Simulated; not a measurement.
Al₂Cu: single-point calculation

Al₂Cu (6 atoms in the cell), computed with DFT, PBEsol, plane waves, PAW, no spin polarisation.

The structure derives from an entry of the Crystallography Open Database.

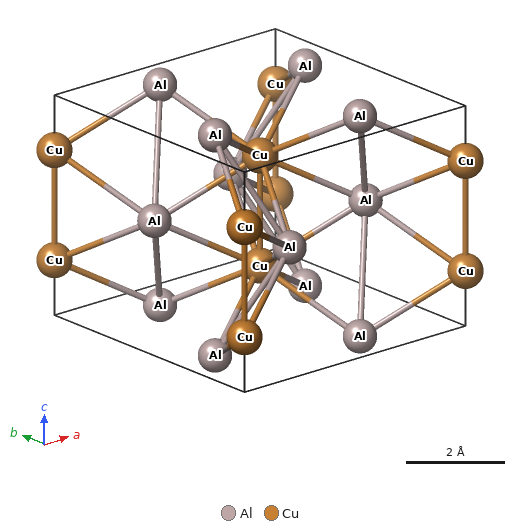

*The structure (ball-and-stick view of the cell 2 times as large as that of the calculation, set on its symmetry axes, seen at an oblique angle). An atom can appear more than once, as a periodic image.*

**Input**
```yaml
crystal:
  lattice:
    - [-2.9965506919, 2.9965506919, 2.4139243088]
    - [2.9965506919, -2.9965506919, 2.4139243088]
    - [2.9965506919, 2.9965506919, -2.4139243088]
  atoms:
    - { symbol: Al, position: [0.1593199578, 0.6593199578, 0.8186399155] }
    - { symbol: Al, position: [0.6593199578, 0.8406800422, 0.5] }
    - { symbol: Al, position: [0.8406800422, 0.3406800422, 0.1813600845] }
    - { symbol: Al, position: [0.3406800422, 0.1593199578, 0.5] }
    - { symbol: Cu, position: [0.75, 0.75, 0.0] }
    - { symbol: Cu, position: [0.25, 0.25, 0.0] }
basis:
  ecutwfc: 420
kpoints:
  mp_grid: { grid: [10, 10, 10] }
hamiltonian:
  xc: pbesol
scf:
  occupations: { method: gaussian, width: 0.1 }
  initial_density: { chi_scale: 0.0 }
  mixing: { algorithm: anderson, beta: 0.1 }
output:
  forces: true
  eigenvalues: true
  stress: true
```

Run on 4 threads of Arm Neoverse V1, 24 GiB of memory available, shared host.

Run as:
```bash
dft run input.yaml --threads 4 --pin off --max-ram 10240MiB --backend cpu --events-out ev --progress --plain --runs-dir out
```

**What the program printed**
```
Engine: dft, aarch64-unknown-linux-gnu
Pseudopotentials: kind: paw
Pseudopotential: Al, paw, valence charge 3, recommended cutoff 420 eV (normal), Al.paw
Pseudopotential: Cu, paw, valence charge 19, recommended cutoff 420 eV (normal), Cu.paw
Functional definition: PBEsol
  exchange = pbesol_x
  correlation = pbesol_c
Crystal: 6 atoms, lattice volume = 86.702 Å³
Basis set: ecut = 420 eV, 1681 PW (Γ), exchange–correlation on 72×72×72 points (8 copies of the dense FFT grid, shifted against one another)
Bands: 31, of which v1, the nominal top of the filled ones, is band 25 counted from 1 (24 counted from 0)
Symmetry: 16 space group operations
Space group: I4/mcm (ITA 140), of the structure as read, at distance tolerance 4.4e-5 Å
k-points: 102 of 1000
Non-local potential: Al, projectors of the file, l = 0: 2, l = 1: 2, l = 2: 1
Non-local potential: Cu, projectors of the file, l = 0: 3, l = 1: 2, l = 2: 3, l = 3: 1
PAW form: soft (Blöchl's): semilocal exchange-correlation on the pseudo side does not see the compensation charge
PAW frozen core: Al, regenerated for the run's functional, and the local potential with it (the file was generated under x = pbe(κ = 0.804, μ = 0.2195149727645171), c = pbe(β = 0.06672455060314922))
PAW frozen core: Cu, regenerated for the run's functional, and the local potential with it (the file was generated under x = pbe(κ = 0.804, μ = 0.2195149727645171), c = pbe(β = 0.06672455060314922))
PAW one-centre angular grid: Al, 110 points (default); XC on 64 Gauss nodes
PAW one-centre angular grid: Cu, 590 points (default); XC on 64 Gauss nodes
Initial density: superposition of atomic densities (chi_scale 0, normalization cell)
Initial wavefunctions: pseudopotential atomic-orbital guess
Functional: x = pbesol(κ = 0.804, μ = 0.12345679012345678), c = pbesol(β = 0.046)
SCF iter   1: F=—  HF=-15282.602413 eV  |F-HF|=—  |Δ(HF+E_count)|=         —  Δρ=3.02e-1  dr2=5.79e1  ethr=3.10e-3  ⟨swp⟩=7.9  Hψ=15772  notcnv=0
preconditioner: auto → Kerker (q_TF=auto, 2.489 Å⁻¹)  [metal: Δε(μ)=0.039 eV  Ē_g=6.227 eV  σ=0.100 eV  W_gap=0.22  n_scr=16 (ndim 8)  ℏωp=23.3 eV  f_vac=0.000  D(μ)=1.84/eV (n_scr^D=12)]
SCF iter   2: F=—  HF=-15278.509208 eV  |F-HF|=—  |Δ(HF+E_count)|=    4.09e0  Δρ=1.37e-1  dr2=1.24e1  ethr=3.10e-3  ⟨swp⟩=2.4  Hψ=6537  notcnv=0  defer=122  κ⁻¹=1.0e0(r=1)
SCF iter   3: F=—  HF=-15277.456528 eV  |F-HF|=—  |Δ(HF+E_count)|=    1.05e0  Δρ=4.25e-2  dr2=1.40e0  ethr=3.10e-3  ⟨swp⟩=2.1  Hψ=5847  notcnv=0  defer=124  κ⁻¹=1.0e-4(r=2)
SCF iter   4: F=—  HF=-15277.103003 eV  |F-HF|=—  |Δ(HF+E_count)|=   3.54e-1  Δρ=4.02e-2  dr2=6.83e-1  ethr=2.80e-3  ⟨swp⟩=2.0  Hψ=5613  notcnv=0  defer=132  κ⁻¹=8.4e-6(r=3)
SCF iter   5: F=—  HF=-15276.808215 eV  |F-HF|=—  |Δ(HF+E_count)|=   2.95e-1  Δρ=2.75e-2  dr2=4.69e-1  ethr=1.37e-3  ⟨swp⟩=2.1  Hψ=6611  notcnv=0  defer=133  κ⁻¹=3.7e-7(r=4)
SCF iter   6: F=—  HF=-15276.824749 eV  |F-HF|=—  |Δ(HF+E_count)|=   1.65e-2  Δρ=1.81e-2  dr2=2.20e-1  ethr=9.38e-4  ⟨swp⟩=1.9  Hψ=3273  notcnv=0  defer=133  κ⁻¹=1.1e-7(r=5)
SCF iter   7: F=—  HF=-15276.801352 eV  |F-HF|=—  |Δ(HF+E_count)|=   2.34e-2  Δρ=9.64e-3  dr2=7.52e-2  ethr=4.40e-4  ⟨swp⟩=2.6  Hψ=5719  notcnv=0  defer=133  κ⁻¹=4.0e-9(r=6)
SCF iter   8: F=—  HF=-15276.779904 eV  |F-HF|=—  |Δ(HF+E_count)|=   2.14e-2  Δρ=3.43e-3  dr2=1.31e-2  ethr=1.50e-4  ⟨swp⟩=1.0  Hψ=3434  notcnv=0  defer=133  κ⁻¹=4.2e-9(r=7)
SCF iter   9: F=—  HF=-15276.798911 eV  |F-HF|=—  |Δ(HF+E_count)|=   1.90e-2  Δρ=2.12e-3  dr2=2.71e-3  ethr=2.62e-5  ⟨swp⟩=2.0  Hψ=6228  notcnv=0  defer=131  κ⁻¹=1.1e-9(r=7)
SCF iter  10: F=—  HF=-15276.798646 eV  |F-HF|=—  |Δ(HF+E_count)|=   2.65e-4  Δρ=1.45e-3  dr2=1.33e-3  ethr=5.42e-6  ⟨swp⟩=1.0  Hψ=3142  notcnv=0  defer=131  κ⁻¹=5.8e-9(r=7)
SCF iter  11: F=—  HF=-15276.797504 eV  |F-HF|=—  |Δ(HF+E_count)|=   1.14e-3  Δρ=2.61e-4  dr2=5.25e-5  ethr=2.66e-6  ⟨swp⟩=2.3  Hψ=5070  notcnv=0  defer=131  κ⁻¹=8.2e-10(r=7)
SCF iter  12: F=—  HF=-15276.797503 eV  |F-HF|=—  |Δ(HF+E_count)|=   1.22e-6  Δρ=7.48e-5  dr2=2.28e-6  ethr=1.05e-7  ⟨swp⟩=2.1  Hψ=3805  notcnv=0  defer=131  κ⁻¹=4.5e-9(r=7)
SCF iter  13: F=—  HF=-15276.797487 eV  |F-HF|=—  |Δ(HF+E_count)|=   1.67e-5  Δρ=4.22e-5  dr2=1.95e-6  ethr=4.55e-9  ⟨swp⟩=2.0  Hψ=5595  notcnv=0  defer=131  κ⁻¹=1.1e-9(r=7)
SCF iter  14: F=—  HF=-15276.797486 eV  |F-HF|=—  |Δ(HF+E_count)|=   6.10e-7  Δρ=9.38e-6  dr2=2.53e-8  ethr=2.00e-10  ⟨swp⟩=8.3  Hψ=16088  notcnv=0  κ⁻¹=3.7e-9(r=7)
SCF iter  15: F=—  HF=-15276.797487 eV  |F-HF|=—  |Δ(HF+E_count)|=   7.46e-7  Δρ=1.18e-5  dr2=6.29e-8  ethr=5.06e-11  ⟨swp⟩=4.0  Hψ=10636  notcnv=0  κ⁻¹=3.3e-9(r=7)
SCF iter  16: F=—  HF=-15276.797486 eV  |F-HF|=—  |Δ(HF+E_count)|=   1.94e-7  Δρ=3.65e-6  dr2=1.16e-8  ethr=5.06e-11  ⟨swp⟩=5.0  Hψ=13231  notcnv=0  κ⁻¹=8.1e-8(r=7)
SCF iter  17: F=—  HF=-15276.797486 eV  |F-HF|=—  |Δ(HF+E_count)|=   3.04e-8  Δρ=4.33e-6  dr2=6.20e-9  ethr=2.32e-11  ⟨swp⟩=3.3  Hψ=8736  notcnv=0  κ⁻¹=3.0e-7(r=7)
SCF iter  18: F=-15276.797486 eV  HF=-15276.797486 eV  |F-HF|=4.25e-8  |Δ(HF+E_count)|=   3.31e-8  Δρ=4.15e-6  dr2=8.35e-9  ethr=1.24e-11  ⟨swp⟩=3.0  Hψ=8640  notcnv=0
SCF 1 converged in 18 iterations: F = -15276.797486 eV  dr2 = 8.35e-9
  greatest PAW one-centre occupation: 1.000 electrons in one spin orbital (limit 2), on the Cu atom at site 5 (counted from 0), in its partial waves of l = 0
```

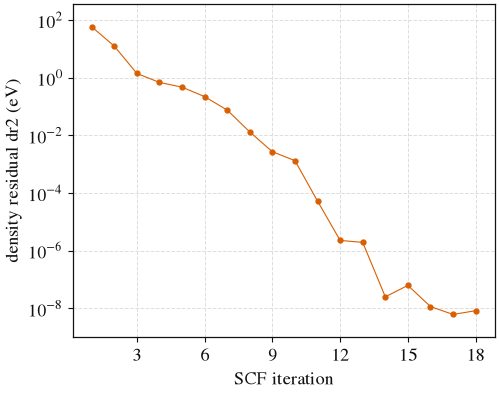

*Convergence of the self-consistent field: density residual dr2 against the SCF iteration.*

The residual comes down, with one marked jump up, by a factor of about 2.5, at step 15.

```
SCF converged after 18 iterations
Stability not checked: this state was not tested for a lower state beside it, because the mixer in use, unlike msr1, does not test its closes by its own steps (another_mixer; see scf.mixing.algorithm and scf.lower_state_search)
Free energy (F): -15276.797486 eV
Harris-Foulkes:  -15276.797486 eV  (|F-HF|=4.25e-8)
Internal energy: -15276.788211 eV  (E = F + TS)
E sigma→0 (E₀):  -15276.792849 eV
Entropy (-TS):   -0.009275 eV (-1.546 meV/atom)
Fermi energy:    10.675749 eV
--- Per-component energies (eV) ---
  E_band       = -917.256636
  E_kinetic    = 694.476311
  E_local      = -12362.410463  (includes V_loc(G=0)·N_el)
  E_nonlocal   = 813.044494
  E_hartree    = 5592.813049
  E_xc         = -339.082789
  E_vxc        = -351.992391  (∫ρ·V_xc dr)
  E_paw        = -5061.964886  (= ΣΔE_a)
  E_vpaw       = -896.014063  (= ΣTr[D̂ρ^β])
  E_aug_tail   = 0.000526  (compensation charges beyond the density's cutoff)
  E_ewald      = -4614.153414
  E_core_change = 0.488960  (= ΣΔE_core)
  E_smearing   = -0.009275  (= −TS)
  E_closure    = -0.000000  (closes the sum)
  Σ components = -15276.797486   (vs F -15276.797486, Δ=0.00e0)
--- Forces (eV/Å), atoms counted from 1 ---
  atom   1  Al     0.00034253     0.00034253     0.00000000
  atom   2  Al    -0.00034253     0.00034253     0.00000000
  atom   3  Al    -0.00034253    -0.00034253     0.00000000
  atom   4  Al     0.00034253    -0.00034253     0.00000000
  atom   5  Cu    -0.00000000     0.00000000     0.00000000
  atom   6  Cu     0.00000000    -0.00000000     0.00000000
  max |Σ_I F_I| component: 3.47e-18 eV/Å
--- Stress (GPa, compression-positive) ---
       -0.021430      -0.000000       0.000000
       -0.000000      -0.021430       0.000000
        0.000000      -0.000000       0.025238
  P = ⅓ Tr σ = -0.0059 GPa (-0.059 kbar)
--- Band table (eV; the first three rows and the last of 102) ---
  k-point 0: bands = ["-102.8062", "-102.7960", "-60.3350", "-60.3350", "-60.3250", "-60.3250", "-60.3218", "-60.2139", "-0.2990", "5.2257", "5.4228", "5.4228", "5.4363", "6.3848", "6.5210", "6.8351", "7.1478", "7.4256", "7.4256", "7.6648", "7.6648", "8.6956", "9.2065", "9.4126", "9.4126", "9.8504", "10.4613", "10.7640", "12.2202", "12.2202", "12.3292"]
  k-point 1: bands = ["-102.8062", "-102.7960", "-60.3350", "-60.3350", "-60.3250", "-60.3250", "-60.3218", "-60.2139", "-0.2154", "5.1001", "5.4032", "5.4116", "5.4495", "6.3367", "6.5356", "6.7991", "7.0247", "7.0643", "7.4248", "7.4256", "7.7827", "9.0182", "9.1075", "9.1350", "9.5179", "10.0114", "10.7178", "11.2040", "12.4623", "12.4972", "12.5166"]
  k-point 2: bands = ["-102.8062", "-102.7960", "-60.3350", "-60.3349", "-60.3250", "-60.3250", "-60.3218", "-60.2139", "0.0346", "4.5026", "5.3530", "5.4384", "5.5251", "6.2342", "6.4899", "6.5782", "6.6368", "6.9649", "7.4228", "7.4256", "8.0858", "8.6140", "8.6182", "9.3191", "9.7253", "9.9653", "11.8842", "12.0977", "13.0073", "13.0676", "13.1635"]
  k-point 101: bands = ["-102.8062", "-102.7960", "-60.3350", "-60.3350", "-60.3250", "-60.3250", "-60.3218", "-60.2139", "3.5160", "3.6194", "3.7592", "3.7592", "5.2149", "5.7430", "5.7430", "6.0171", "6.1686", "6.4674", "6.4699", "6.8150", "7.3074", "7.4180", "7.4180", "8.8754", "13.2798", "13.6145", "13.6145", "14.0624", "14.8566", "15.5107", "15.5107"]
```

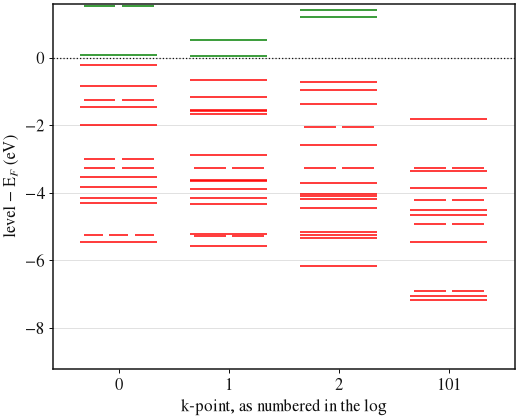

*Kohn–Sham levels near the Fermi level (dotted) at the few k-points that the log prints; levels within 0.02 eV of each other stand side by side.*

The system is metallic on the full mesh.

**Summary**

```csv
quantity,value
outcome,converged
space group (tolerance 0.01 Å),I4/mcm (140)
electrons treated,50
free energy,−15276.7975 eV
Fermi energy,10.676 eV
gap on the k-point mesh,none (metallic)
pressure,−0.01 GPa
largest force (length of the vector),under 0.001 eV/Å
wall time,8.9 s (CPU time 35 s)
peak memory,0.5 GiB
```

**Notes**

Settings noted for this run: scf.initial_density.chi_scale set to 0.0; scf.mixing.algorithm set to anderson; scf.mixing.beta set to 0.1.
